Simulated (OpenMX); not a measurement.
## Energy of SiO₂ along an even scaling of the cell

System: SiO₂ (9 atoms in the cell).
Method: Kohn-Sham DFT of a periodic cell, LDA, OpenMX 2013 LDA set, no spin polarisation (OpenMX 3.8.5).

The 7 runs differ only in the geometry, by an even scaling of the cell at fixed fractional positions. The structure derives from a Materials Project entry.

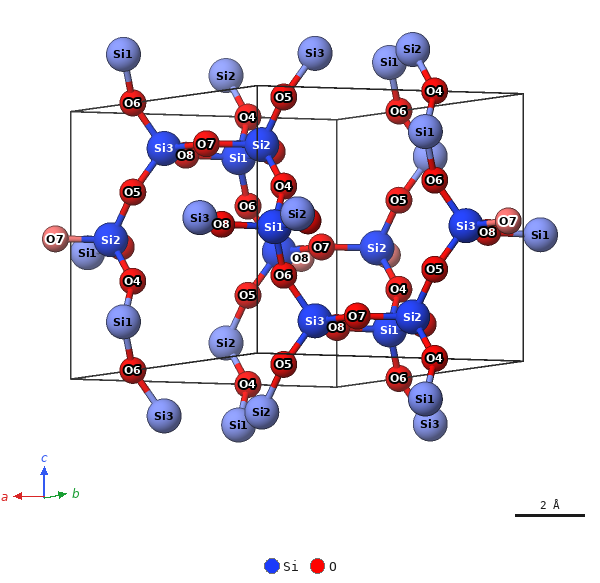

Figure 1. The structure of run 4 (ball-and-stick view of the cell 3 times as large as that of the calculation, set on its symmetry axes, seen at an oblique angle; neighbours outside the cell are drawn fainter; atoms are numbered from 1 in the order of the input). An atom can appear more than once, as a periodic image.

**Input of run 4**
```
System.CurrrentDirectory             ./
System.Name                          SiO2
DATA.PATH                            ./DFT_DATA13
level.of.stdout                      1
level.of.fileout                     1
Species.Number                       2
<Definition.of.Atomic.Species
  Si  Si7.0-s2p2d1           Si_CA13
  O   O6.0-s2p2d1            O_CA13
Definition.of.Atomic.Species>

Atoms.Number                         9
Atoms.SpeciesAndCoordinates.Unit     FRAC
<Atoms.SpeciesAndCoordinates
    1  Si    0.2843290800    0.5000000000    0.7156709200   2.000  2.000
    2  Si    0.5000000000    0.7156709200    0.2843290800   2.000  2.000
    3  Si    0.7156709200    0.2843290800    0.5000000000   2.000  2.000
    4  O     0.3335183350    0.6664816650    0.0000000000   3.000  3.000
    5  O     0.6664816650    0.0000000000    0.3335183350   3.000  3.000
    6  O     0.0000000000    0.3335183350    0.6664816650   3.000  3.000
    7  O     0.6905117700    0.5000000000    0.3094882300   3.000  3.000
    8  O     0.5000000000    0.3094882300    0.6905117700   3.000  3.000
    9  O     0.3094882300    0.6905117700    0.5000000000   3.000  3.000
Atoms.SpeciesAndCoordinates>

Atoms.UnitVectors.Unit               Ang
<Atoms.UnitVectors
     3.9755720963    2.2952976200    2.6165425814
    -3.9755720963    2.2952976200    2.6165425814
     0.0000000000   -4.5905952400    2.6165425814
Atoms.UnitVectors>

scf.XcType                           LDA
scf.SpinPolarization                 off
scf.ElectronicTemperature            580.226
scf.energycutoff                     400.0
scf.maxIter                          100
scf.EigenvalueSolver                 band
scf.Kgrid                            5 5 5
scf.Mixing.Type                      rmm-diisk
scf.Init.Mixing.Weight               0.05
scf.Min.Mixing.Weight                0.001
scf.Max.Mixing.Weight                0.3
scf.Mixing.History                   25
scf.Mixing.StartPulay                8
scf.criterion                        1.0e-8
scf.stress.tensor                    on
MD.Type                              nomd
Band.dispersion                      on
Band.Nkpath                          9
<Band.kpath
   19   0.000000  0.000000  0.000000    0.441625 -0.558375  0.441625  G P
    4   0.441625 -0.558375  0.441625    0.500000 -0.500000  0.500000  P Z
   21   0.500000 -0.500000  0.500000    0.383251  0.383251  0.383251  Z Q
   18   0.383251  0.383251  0.383251    0.000000  0.000000  0.000000  Q G
   16   0.000000  0.000000  0.000000    0.500000 -0.500000  0.000000  G F
   11   0.500000 -0.500000  0.000000    0.558375 -0.441625 -0.441625  F P1
    4   0.558375 -0.441625 -0.441625    0.616749 -0.383251 -0.383251  P1 Q1
   14   0.616749 -0.383251 -0.383251    0.500000  0.000000  0.000000  Q1 L
   16   0.500000  0.000000  0.000000    0.500000 -0.500000  0.500000  L Z
Band.kpath>
```

Command:
```bash
openmx SiO2.dat -nt 1 > SiO2.std
```

Lattice vectors (Å) and fractional positions of run 4:
```
   3.975572    2.295298    2.616543
  -3.975572    2.295298    2.616543
   0.000000   -4.590595    2.616543
Si  0.284329  0.500000  0.715671
Si  0.500000  0.715671  0.284329
Si  0.715671  0.284329  0.500000
O   0.333518  0.666482  0.000000
O   0.666482  0.000000  0.333518
O  -0.000000  0.333518  0.666482
O   0.690512  0.500000  0.309488
O   0.500000  0.309488  0.690512
O   0.309488  0.690512  0.500000
```

Run 5 has the same physical settings and fractional positions; its lattice vectors (Å) are:
```
   4.001901    2.310499    2.633871
  -4.001901    2.310499    2.633871
   0.000000   -4.620997    2.633871
```

**Results, with one run withheld**

| run | volume per atom (Å³) | free energy per atom, from the lowest run given (meV) | gap on the mesh (eV) |
| --- | --- | --- | --- |
| 1 | 14.962 | 41.77 | 6.61 |
| 2 | 15.281 | 20.49 | 6.50 |
| 3 | 15.599 | 6.81 | 6.37 |
| 4 | 15.918 | 0.00 | 6.24 |
| 5 | 16.236 | ? | ? |
| 6 | 16.554 | 4.44 | 5.94 |
| 7 | 16.873 | 14.59 | 5.78 |

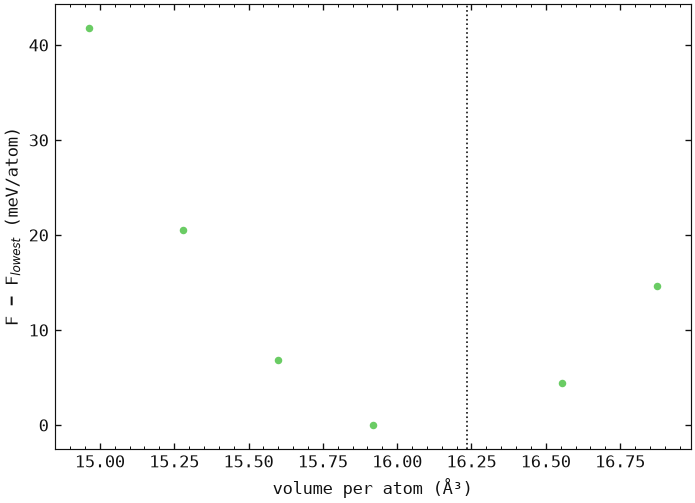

Figure 2. Free energy per atom of the runs given; the dotted line marks run 5.

What should run 5 give?

A cubic polynomial in V^(−2/3) (the Birch–Murnaghan form), fitted to the 6 runs given, misses them by at most 0.01 meV per atom. With x = V^(−2/3) − 0.15854 Å⁻², it reads F = 1.0465 + 2403.6 x + 6.8551e+05 x² − 34841 x³ (meV per atom). At run 5 it gives −0.59 meV per atom, and the run itself gives −0.60. The fit has its minimum at 16.108 Å³ per atom, where V d²F/dV² gives 149 GPa. Cell shape and fractional positions are held, so this is the stiffness under even scaling; the relaxed bulk modulus wasn't computed. The gap on the mesh goes, without turning, from 6.61 eV in run 1 to 5.78 eV in run 7; run 5 has 6.10 eV. These are gaps of this functional on this mesh, which can miss the band edges; they aren't the measured gap.

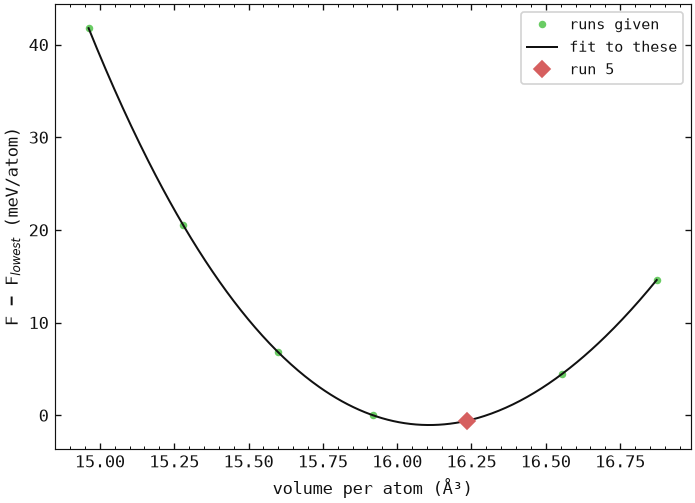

Figure 3. The fit and the withheld run.

**Some lines of the output (run 5)**
```
[...]
  Cell_Volume =    986.085054154665 (Bohr^3)
        Total energy (Hartree) at MD = 1
   kloop=0
   kloop=1
   kloop=62
```

Notes: With a small basis of atomic orbitals these values can differ much from converged plane-wave results.

Wall times with 9 atoms in the input: LDA single point (6 runs), 2.1 to 2.4 min each; LDA band structure, 2.2 min. They ran on one thread of AMD EPYC 9R45 (Zen 5). The times give a sense of scale, and aren't a controlled comparison. The hosts were shared with other jobs.
